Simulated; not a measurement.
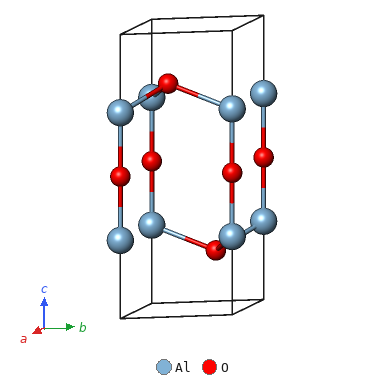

System: Al₂O₃, space group P-3m1 (No. 164). The picture shows the cell.

Structure:
```
CELL_PARAMETERS angstrom
2.99632 0.00000 0.00000
-1.49816 2.59489 0.00000
0.00000 0.00000 7.44895
ATOMIC_POSITIONS crystal
Al 0.00000 0.00000 0.27529
Al 0.00000 0.00000 0.72471
O 0.33333 0.66667 0.19534
O 0.66667 0.33333 0.80466
O 0.00000 0.00000 0.50000
```

Calculation: deformation of a crystal at fixed volume, lengths along the axis scaled against those across it, fractional coordinates fixed, by plane-wave density functional theory with PAW datasets, free energies less that of the undisturbed cell, pressure positive in compression; scalar-relativistic. Level: PBE with D3(BJ), no spin polarisation.

wave cutoff 420 eV; k mesh 12×12×4; occupations Gaussian; smearing width 0.05 eV; k shift (0, 0, 0) (mesh steps); start relaxed; path axial; axis direction (0, 0, 1) (Cartesian unit vector).

What does the calculation give for the energy change, pressure and gap on the k mesh against relative axial ratio? The relative axial ratio takes the values 0.80, 0.85, 0.92, 0.96, 1.00, 1.05, 1.10, 1.20, 1.30.

The energy change is 693 meV/atom at relative axial ratio 0.80 and 665 meV/atom at 1.30; the lowest computed point is at relative axial ratio 1.00 (0 meV/atom), in a single well. The pressure goes from 22.5 GPa at relative axial ratio 0.80 to 9.8 GPa at 1.30, not monotonically, with a low of −0.7 GPa at 1.05, and changes sign near 1.00 and 1.11. The gap on the k mesh is zero at relative axial ratio 1.30 and open elsewhere, at most 3.433 eV at 0.85.

```csv
axial ratio relative to the start,energy change (meV/atom),pressure (GPa),gap on the k mesh (eV)
0.80,693,22.5,3.048
0.85,351,12.8,3.433
0.92,87,4.4,3.244
0.96,20,1.6,2.843
1.00,0,0.0,2.424
1.05,27,-0.7,1.883
1.10,101,-0.3,1.329
1.20,345,3.3,0.229
1.30,665,9.8,0.000
```

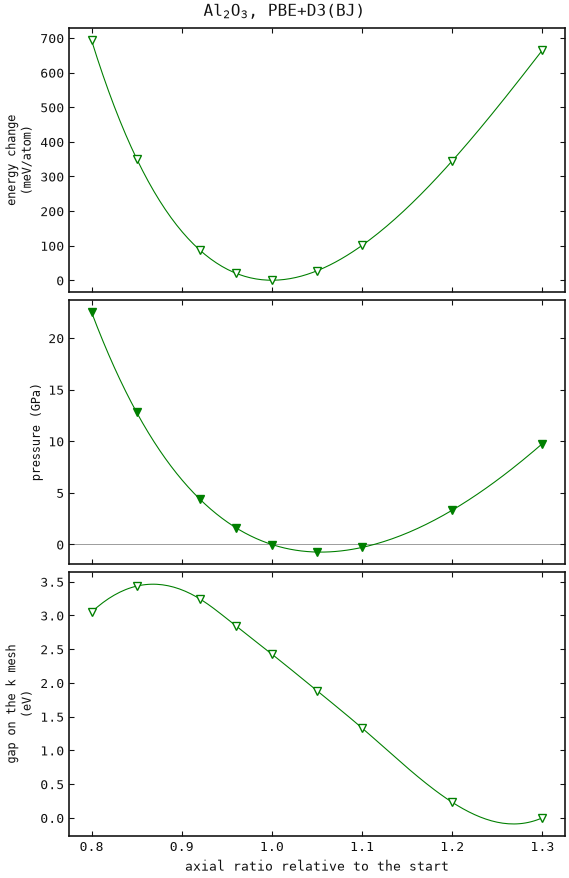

Keep in mind: gap closes along the scan on a mesh chosen for the insulator; the atomic fractions, and in a volume scan the shape, are frozen while scaling, which makes layered, chain and framework solids too stiff.

Timing: 9 of the runs behind this (PBE+D3(BJ) single point; inputs of 5 atoms) took 3 to 4.4 s of wall time each (median 3.5 s), on one thread of Arm Neoverse V2. Launch command: `dft run input.yaml --threads 1 --pin off --max-ram 2560MiB --backend cpu --events-out ev --progress --plain --runs-dir out`. The hosts were shared with other jobs. The program was a development build.
